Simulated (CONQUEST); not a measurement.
## Energy of PbTe along an even scaling of the cell

System: PbTe (Fm-3m, 4 atoms in the cell).
Method: Kohn-Sham DFT of a periodic cell, PBEsol, PseudoDojo NC PBEsol, no spin polarisation (CONQUEST 1.3).

The 7 runs differ only in the geometry, by an even scaling of the cell at fixed fractional positions. The structure derives from an entry of the Crystallography Open Database.

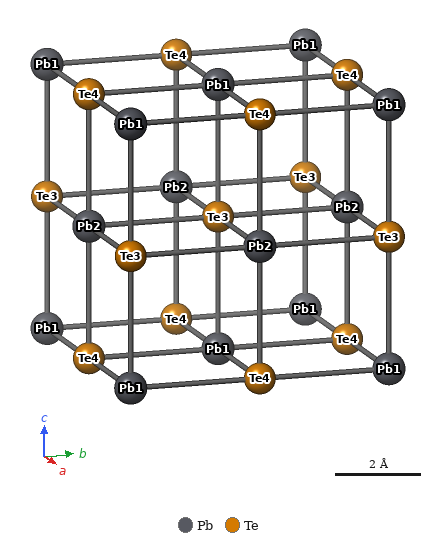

Figure 1. The structure of run 4 (ball-and-stick view of the cell 2 times as large as that of the calculation, set on its symmetry axes, seen slightly off an axis; atoms are numbered from 1 in the order of the input).

### Input of run 4
```
IO.Title TePb
IO.Coordinates coords.dat
IO.FractionalAtomicCoords T
IO.Iprint 2
IO.Iprint_init 1
General.NumberOfSpecies 2
General.PseudopotentialType hamann
AtomMove.TypeOfRun static
AtomMove.FullStress T
Grid.PointsAlongX 48
Grid.PointsAlongY 48
Grid.PointsAlongZ 64
DM.SolutionMethod diagon
Diag.MPMesh T
Diag.GammaCentred T
Diag.MPMeshX 6
Diag.MPMeshY 6
Diag.MPMeshZ 4
Diag.kT 0.00183747
minE.SCTolerance 1e-6
SC.MaxIters 100
IO.AtomChargeOutput T
%block ChemicalSpeciesLabel
1 207.200 Pb
2 127.600 Te
%endblock
```

Command:
```bash
Conquest
```

Lattice vectors (Å) and fractional positions of run 4:
```
   4.569324    0.000000    0.000000
   0.000000    4.569324    0.000000
   0.000000    0.000000    6.462000
Pb  0.000000  0.000000  0.000000
Pb  0.500000  0.500000  0.500000
Te  0.000000  0.000000  0.500000
Te  0.500000  0.500000  0.000000
```

Run 3 has the same physical settings and fractional positions; its lattice vectors (Å) are:
```
   4.538656    0.000000    0.000000
   0.000000    4.538656    0.000000
   0.000000    0.000000    6.418630
```

### Results, with one run withheld

| run | volume per atom (Å³) | free energy per atom, from the lowest run given (meV) | pressure (GPa) | gap on the mesh (eV) |
| --- | --- | --- | --- | --- |
| 1 | 31.706 | 17.27 | 3.05 | 0.61 |
| 2 | 32.380 | 6.91 | 1.84 | 0.66 |
| 3 | 33.055 | ? | ? | ? |
| 4 | 33.730 | 0.00 | −0.18 | 0.74 |
| 5 | 34.404 | 2.44 | −0.95 | 0.78 |
| 6 | 35.079 | 7.89 | −1.70 | 0.81 |
| 7 | 35.753 | 16.48 | −2.40 | 0.84 |

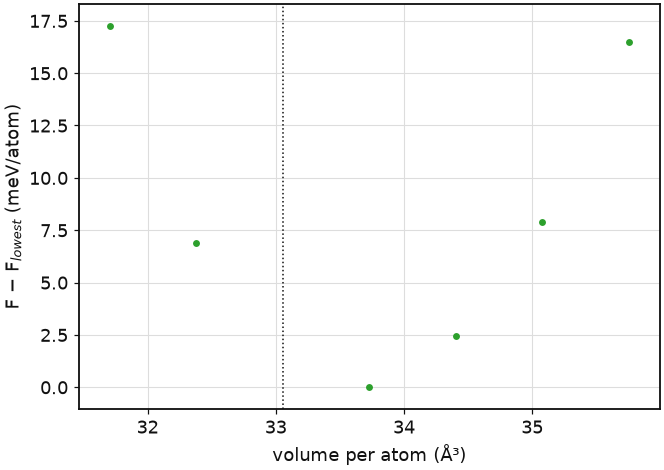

Figure 2. Free energy per atom of the runs given; the dotted line marks run 3.

What should run 3 give?

A cubic polynomial in V^(−2/3) (the Birch–Murnaghan form), fitted to the 6 runs given, misses them by at most 0.09 meV per atom. With x = V^(−2/3) − 0.09567 Å⁻², it reads F = 0.082095 − 729.33 x + 1.137e+06 x² + 8.094e+06 x³ (meV per atom). At run 3 it gives 1.36 meV per atom, and the run itself gives 1.34. The slope of the fit gives a pressure −dF/dV of 0.80 GPa there, and the run prints 0.88 GPa. The two needn't agree exactly: the fit is approximate, and the printed stress carries an error of its own. The fit has its minimum at 33.625 Å³ per atom, where V d²F/dV² gives 44.7 GPa: the bulk modulus at this level, since symmetry fixes the shape and the positions. The gap on the mesh goes, without turning, from 0.61 eV in run 1 to 0.84 eV in run 7; run 3 has 0.70 eV. These are gaps of this functional on this mesh, which can miss the band edges; they aren't the measured gap.

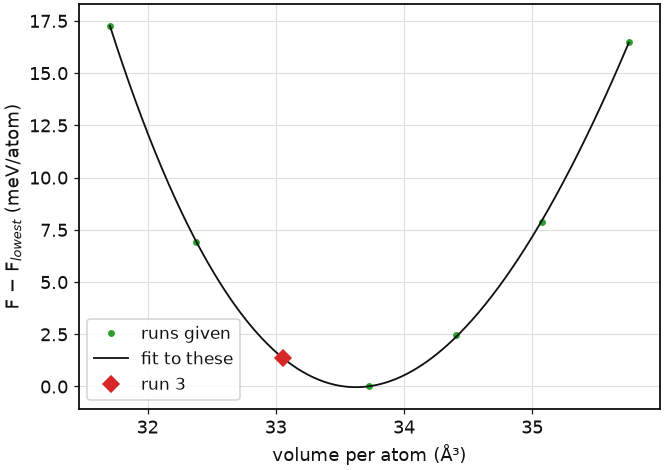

Figure 3. The fit and the withheld run.

### Some lines of the output (run 3)
```
[...]
          DFT Total Energy                 :      -349.890437771074801 Ha
          Free Energy (E-TS)               :      -349.905727679304960 Ha
          DFT Total Energy                 :      -349.904361014252117 Ha
          Free Energy (E-TS)               :      -349.905015749981374 Ha
          DFT Total Energy                 :      -349.904925410223484 Ha
          Free Energy (E-TS)               :      -349.904959547561759 Ha
          DFT Total Energy                 :      -349.904957556118802 Ha
          Free Energy (E-TS)               :      -349.904959512877724 Ha
          DFT Total Energy                 :      -349.904958050983737 Ha
          Free Energy (E-TS)               :      -349.904959558677888 Ha
          DFT Total Energy                 :      -349.904958074565002 Ha
      | Free Energy as E-TS      =      -349.904959558677888 Ha
      |* DFT total energy        =      -349.904958074565002 Ha
    force: Average pressure:      0.88432083 GPa
```

Notes: Spin–orbit coupling is left out, which matters for Pb. With a small basis of atomic orbitals these values can differ much from converged plane-wave results.

Run times: 7 timed runs behind this (PBEsol equation of state) needed 56 to 60 s of wall time each (median 59 s), on one thread of AMD EPYC 7R43 (Zen 3). The hosts were shared with other jobs.
